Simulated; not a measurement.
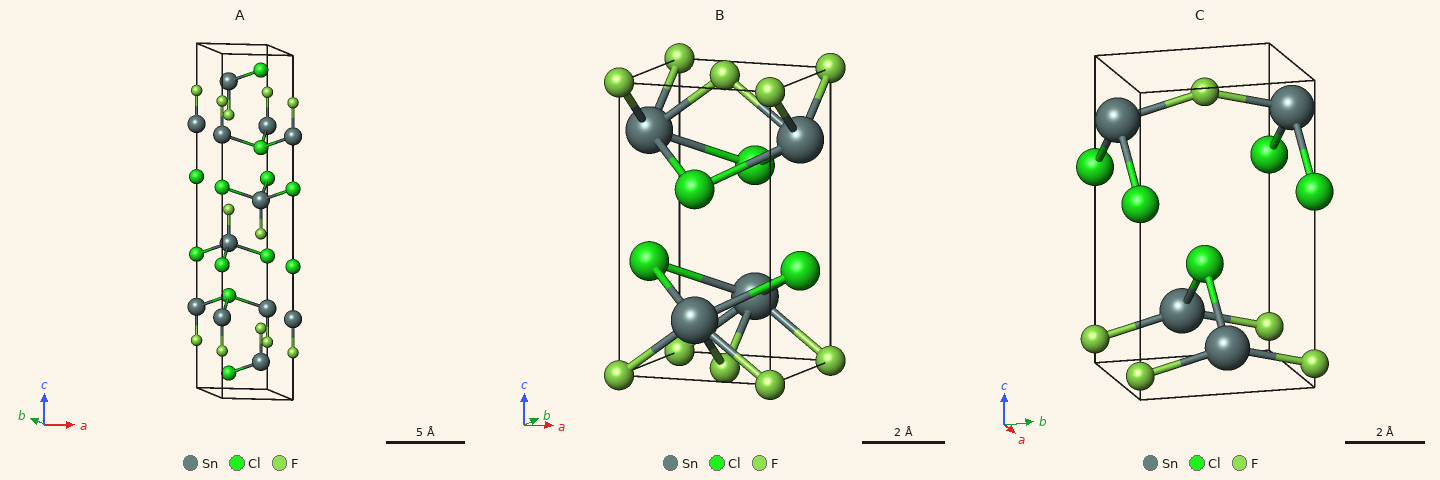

Three structures of SnClF, each relaxed to rest (conventional cells in solid outline, small ones repeated, each panel with its own scale). Method: DFT, PBEsol, plane waves, PAW, without spin polarisation.

**Give the type and space group of each panel.**

A: 18 atoms a cell on a rhombohedral (trigonal R) lattice, R-3m; B: PbFCl type, P4/nmm; C: 6 atoms a cell on a primitive orthorhombic lattice, Pmmn.

**Rank them by energy, lowest first.**

B, then A (+96 meV/atom) and C (+148 meV/atom), energies at zero smearing.

**Collect the results in a table.**

| panel | structure | E − E(lowest) (meV/atom) | volume (Å³/atom) | gap (eV) |
| --- | --- | --- | --- | --- |
| B | P4/nmm | 0 | 19.0 | 2.34 |
| A | R-3m | 96 | 22.8 | 2.78 |
| C | Pmmn | 148 | 25.6 | 2.22 |

Some of these may be structure types tried for this composition rather than known phases, and the most stable form need not be among them. Gaps are taken on the k-mesh, the band path or extra points of each run.

Run times: 3 timed runs behind this (PBEsol relaxation; inputs of 6 atoms) needed 32 to 96 s of wall time each, on 2 threads of Arm Neoverse V1 or Arm Neoverse V2. The hosts were shared, and the program was a development build.
